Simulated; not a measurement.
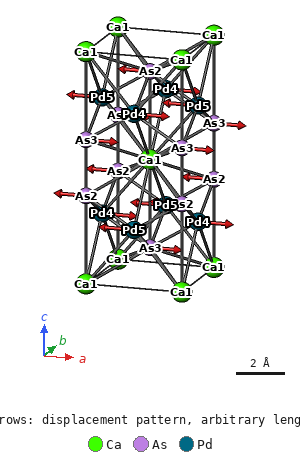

Phonons of a crystal of CaAs2Pd2, at the zone centre. The optical levels lie at 42 (×2), 82, 136 (×2), 153, 169, 193 (×2), 207 (×2), 256 cm⁻¹. One mode is drawn. The red arrows are the displacements of the atoms (eigenvector over the root of the mass), of arbitrary overall length and sign. The picture is a ball-and-stick view of the conventional cell (2 times the calculation's cell), seen slightly off an axis. Lengths and directions refer to the drawn axes.

All numbers below come from an electronic-structure code, DFT LDA, scalar-relativistic, plane waves, PAW. Settings: plane-wave cutoff 420 eV; k-point mesh 12 × 12 × 12; occupations fermi dirac; smearing width 0.15 eV; no spin polarisation.

The frequencies depend somewhat on the k-mesh and the smearing.

To which level does it belong?

Answer. The level at 42 cm⁻¹. This is the E_g mode (doubly degenerate; one member of the set is drawn), the lowest optical level, Raman-active by symmetry. The Ca atoms stay at rest; atoms of one kind move against one another, with no net shift of any sublattice; the kinetic energy is shared as Pd 63 %, As 37 %.

Cost: the LDA phonon run behind this took 8.1 min (wall time) on 2 threads of Intel Xeon Platinum 8175M (Skylake/Cascade Lake), with a peak memory of 3.3 GiB. Launch command: `dft run input.yaml --threads 2 --pin off --max-ram 6144MiB --backend cpu --events-out ev --progress --plain --runs-dir out`. The host was shared with other jobs. The program was a development build.
